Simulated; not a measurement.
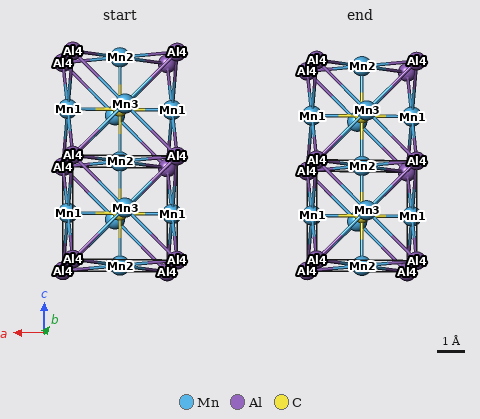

The structure of crystalline Mn3AlC (built on the database type) (coarse preliminary run) before (left) and after (right) a relaxation, at one scale.

The picture is a ball-and-stick view of the cell of the calculation, repeated 1 × 1 × 2 with one cell outlined, seen from a free direction.

Case: structure listed in a database for this formula (Pm-3m, No. 221).

All numbers below come from an electronic-structure code, DFT PBE, scalar-relativistic, plane waves, PAW. (plane-wave cutoff 420 eV; k-point mesh 4 × 4 × 4; occupations gaussian; smearing width 0.1 eV; collinear spin; cell and atoms relaxed; force threshold 0.04 eV/Å; at most 70 steps)

Question: What changed between the two?

Answer: The atoms keep their places relative to the cell (all moves are under 0.005 Å). The volume changes by −11.9 %, with a = b = c 3.961 → 3.798 Å (−4.1 %). Among the contacts that change: Al–Mn 2.801 → 2.685 Å, Mn–Mn 2.801 → 2.685 Å, C–Mn 1.980 → 1.899 Å. The space group stays Pm-3m (No. 221). After 3 accepted moves (5 points after the start) the energy has fallen by 0.446 eV per cell of the calculation. All forces vanish by symmetry, so only the cell relaxes. The pressure goes from −15.38 to −0.32 GPa. The line search rejected the trial step at point 2 of the run, counted from 0. The SCF was repeated once at an unchanged geometry on a basis and grid sized afresh for the cell, which shifted the energy by 4.1 meV per cell of the calculation at most. The run took 20 s on 1 thread of Arm Neoverse V2 (shared host), peak memory 0.34 GiB.

Limits of the set-up: the k-point mesh may be coarse for a cell with partly filled bands.
